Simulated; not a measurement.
YCu: several calculations on one system

**1. Relaxation**

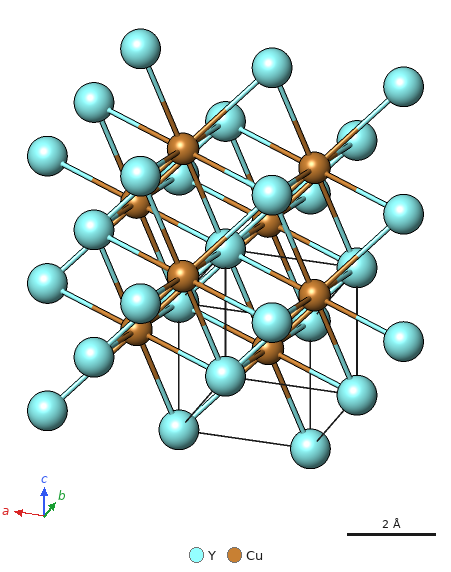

Starting structure of solid YCu (set up in Pm-3m). The picture is a ball-and-stick view of the cell of the calculation, repeated 2 × 2 × 2 with one cell outlined, seen from a free direction.

Case: relaxed at 40 GPa.

All numbers below come from DFT PBE, scalar-relativistic, plane waves, PAW.

The input:
```yaml
crystal:
  lattice:
    - [3.1791944062, 0.0, 0.0]
    - [0.0, 3.1791944062, 0.0]
    - [0.0, 0.0, 3.1791944062]
  atoms:
    - { symbol: "Y", position: [0.0, 0.0, 0.0] }
    - { symbol: Cu, position: [0.5, 0.5, 0.5] }
basis:
  ecutwfc: 420
kpoints:
  mp_grid: { grid: [14, 14, 14] }
hamiltonian:
  xc: pbe
scf:
  occupations: { method: gaussian, width: 0.1 }
output:
  forces: true
  stress: true
  eigenvalues: true
relax:
  adjacent_minimum: "off"
  f_tol: 0.008
  max_steps: 50
  cell: { stress_tol: 0.08, p_target: 40.0 }
```

### What does the optimiser find from here?

The atoms keep their places relative to the cell (all moves are under 0.005 Å). Cell: a = b = c 3.179 → 3.143 Å (−1.1 %). Volume −3.4 %. Near-neighbour distances that change, for instance: Y1–Y1 3.179 → 3.143 Å, Y1–Cu2 2.753 → 2.722 Å. The space group stays Pm-3m (No. 221). The energy rises by 124 meV per atom in 2 accepted moves (4 points after the start). With the target pressure of 40 GPa, the enthalpy E + pV changes by −11.7 meV per atom. All forces vanish by symmetry, so only the cell relaxes. The pressure goes from 33.24 to 40.02 GPa. The line search rejected the trial step at point 1 of the run, counted from 0. At 1 point the geometry stayed and the basis and grid were re-selected for the new cell (energy shift of 0.1 meV per atom at most each time). The run took of the order of 18 core-seconds on a shared host.

After the run, drawn alike:

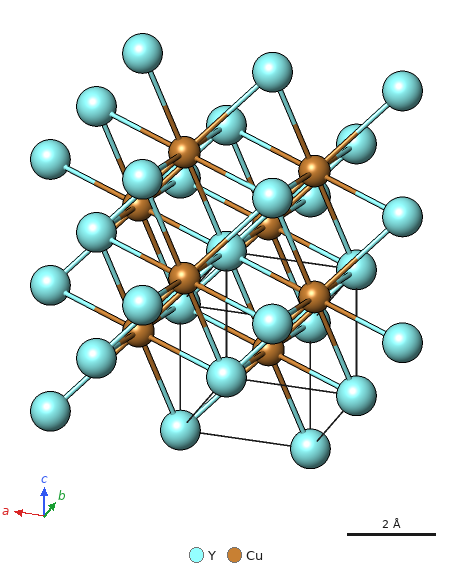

**2. Relaxation**

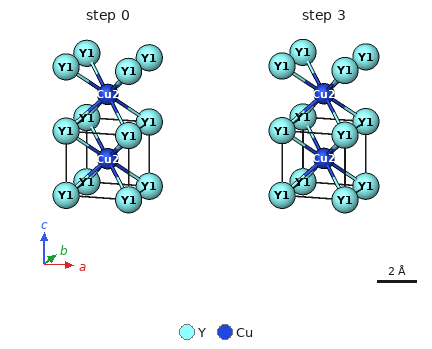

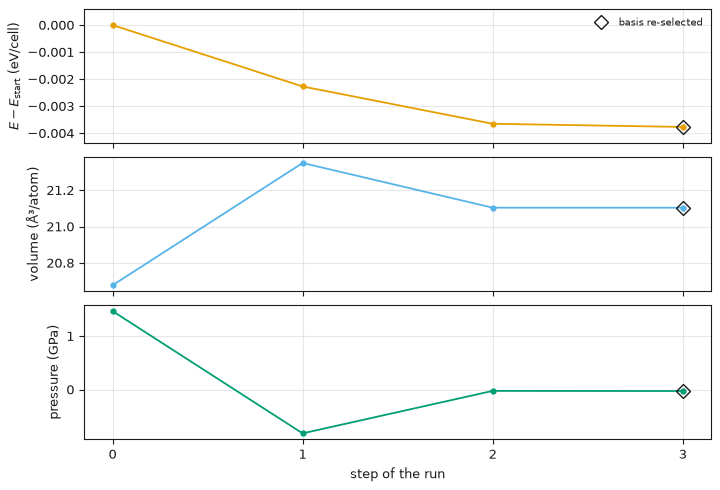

First and last geometry of a relaxation of a crystal of YCu (set up in Pm-3m), with the history of the run. The picture is a ball-and-stick view of the cell of the calculation, repeated 1 × 1 × 2 with one cell outlined, seen slightly off an axis.

Level of theory: DFT PBE, scalar-relativistic, plane waves, PAW.

Input
```yaml
crystal:
  lattice:
    - [3.45811539, 0.0, 0.0]
    - [0.0, 3.45811539, 0.0]
    - [0.0, 0.0, 3.45811539]
  atoms:
    - { symbol: "Y", position: [0.0, 0.0, 0.0] }
    - { symbol: Cu, position: [0.5, 0.5, 0.5] }
basis:
  ecutwfc: 420
kpoints:
  mp_grid: { grid: [12, 12, 12] }
hamiltonian:
  xc: pbe
scf:
  occupations: { method: gaussian, width: 0.1 }
output:
  forces: true
  stress: true
  eigenvalues: true
relax:
  adjacent_minimum: "off"
  f_tol: 0.005
  max_steps: 80
  cell: { stress_tol: 0.05 }
```

**Did the run converge, and what did it change?**

It converged. No atom moves by more than 0.005 Å relative to the cell. Cell: a = b = c 3.458 → 3.482 Å (+0.7 %). Volume +2.1 %. Near-neighbour distances that change, for instance: Y1–Y1 3.458 → 3.482 Å, Y1–Cu2 2.995 → 3.015 Å. The space group stays Pm-3m (No. 221). Over 2 accepted moves (3 points after the start) the energy falls by 3.8 meV per cell of the calculation. All forces vanish by symmetry, so only the cell relaxes. Pressure: 1.47 GPa at the start and −0.03 GPa at the end. At 1 point the geometry stayed and the basis and grid were re-selected for the new cell (energy shift of 0.1 meV per cell of the calculation at most each time). The run took about 13 core-seconds on a shared host.

**3. Series**

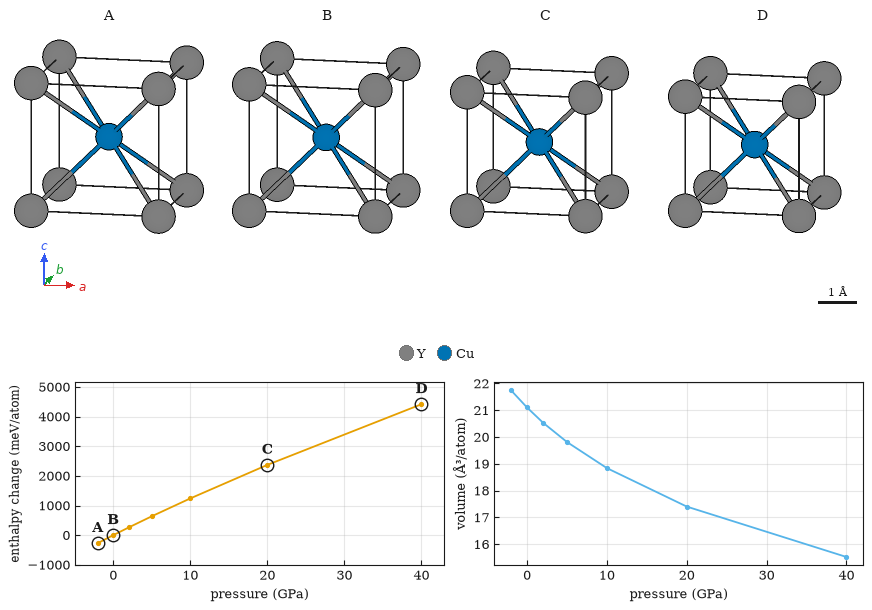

Members of a series of calculations on solid YCu (set up in Pm-3m), marked on the first curve. The picture is a ball-and-stick view of the cell of the calculation, seen slightly off an axis.

Computed with an electronic-structure code, DFT PBE, scalar-relativistic, plane waves, PAW. (plane-wave cutoff 420 eV; occupations gaussian; smearing width 0.1 eV; no spin polarisation) The k-mesh is chosen for each cell (12×12×12, 14×14×14).

**Describe the series.**

The structure is relaxed at several pressures. A (pressure −2.0 GPa): enthalpy change −267 meV/atom, volume 21.74 Å³ per atom. B (pressure 0.0 GPa): enthalpy change 0.0 meV/atom, volume 21.10 Å³ per atom. C (pressure 20.0 GPa): enthalpy change 2370 meV/atom, volume 17.40 Å³ per atom. D (pressure 40.0 GPa): enthalpy change 4417 meV/atom, volume 15.52 Å³ per atom. The rest compares A with D. The drawn cell changes as follows: a = b = c 3.517 → 3.143 Å (−10.6 %); the volume changes by −28.6 %. Some distances before and after: Cu–Y 3.045 → 2.722 Å.
